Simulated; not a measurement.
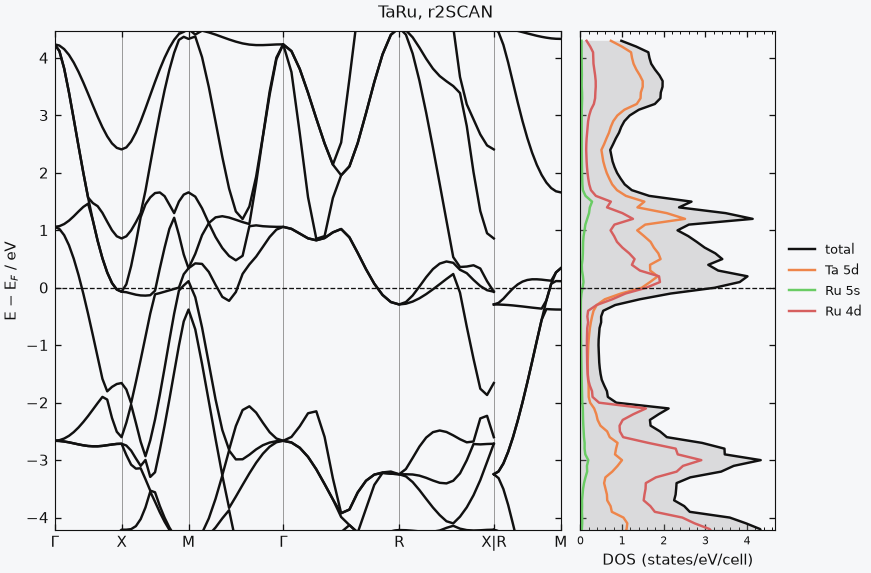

Band structure and density of states. Energies are counted from the Fermi level. The partial curves are projected on Löwdin-orthogonalised atomic shells.

What lattice type does the k path imply?

Answer. A simple cubic lattice: the path Γ–X–M–Γ–R–X|R–M runs through the special points of its Brillouin zone.

Structure: TaRu, space group Pm-3m (No. 221), 2 atoms in the cell.

Method: DFT r2SCAN, scalar-relativistic, plane waves, PAW, no spin polarisation, 14×14×14 k mesh, 500 eV cutoff, Gaussian smearing of 0.1 eV.

Metal, semiconductor or insulator?

Answer. A metal: bands cross the Fermi level along this path.

On which lines of the path do bands cross the Fermi level?

Answer. Bands cross the Fermi level on every line of the path.

Spin-orbit coupling is left out, which matters for Ta. The run has no spin polarisation, and a density of states this high at the Fermi level may favour a magnetic state.

Time and hardware: a run of the r2SCAN single point behind this (2 atoms in its input) took 38 s (wall time) on one thread of Arm Neoverse V2. The host was shared, and the program was a development build.
